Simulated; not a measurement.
System: TlBr.

```
Tl Br
1.0
     3.98000    0.00000    0.00000
     0.00000    3.98000    0.00000
     0.00000    0.00000    3.98000
Tl Br
1 1
Direct
  0.00000 0.00000 0.00000
  0.50000 0.50000 0.50000
```

Space group Pm-3m.

Theory: the program Kohn-Sham DFT of a periodic cell, PBEsol, spin-orbit coupling, built-in PAW.

Q: What will maps of the valence pseudo-density and electron localisation function show?

A: Tl–Br (3.45 Å): ρ is about 0.1 e/Å³ halfway; the ELF is about 0.10 at the midpoint: no shared electron pair shows on this line.

Q: Metal or insulator at this level of theory?

A: It is gapped, with a Kohn–Sham gap of 2.1 eV on the k-point mesh, an upper bound to the gap of this method.

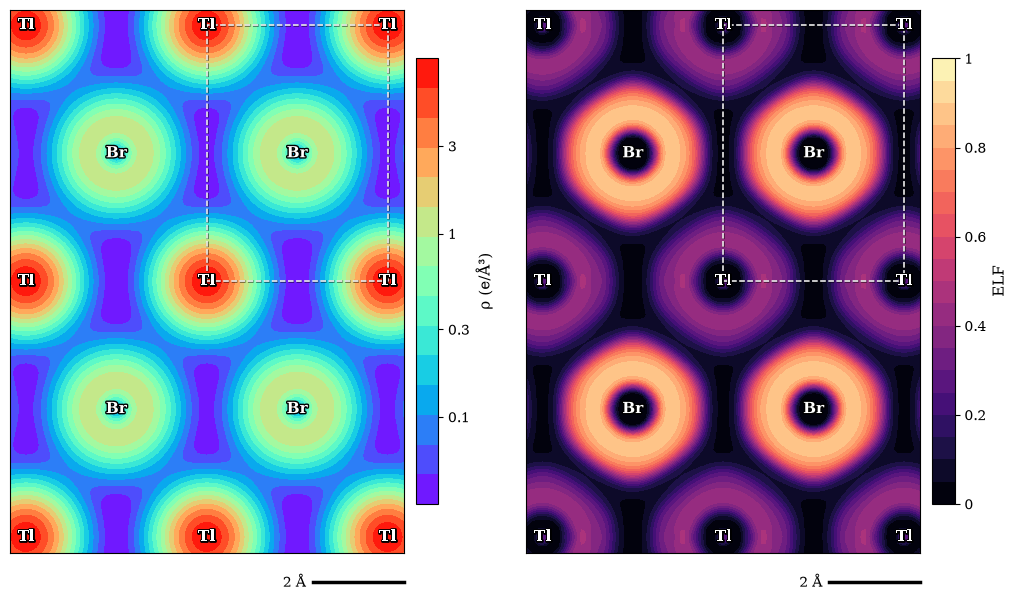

Computed valence pseudo-density and electron localisation function on the (011̄) plane of the conventional cell, in this order. 

In a PAW calculation such maps are meaningful between the atoms, not at the nuclei.

Cost: the PBEsol band structure with spin-orbit coupling behind this (2 atoms in its input) took 28 s (wall time) on 2 threads of Intel Xeon at 2.5 GHz (Skylake/Cascade Lake), with a peak memory of 0.47 GiB. The host was shared, so the time is rough. The program was a development build.
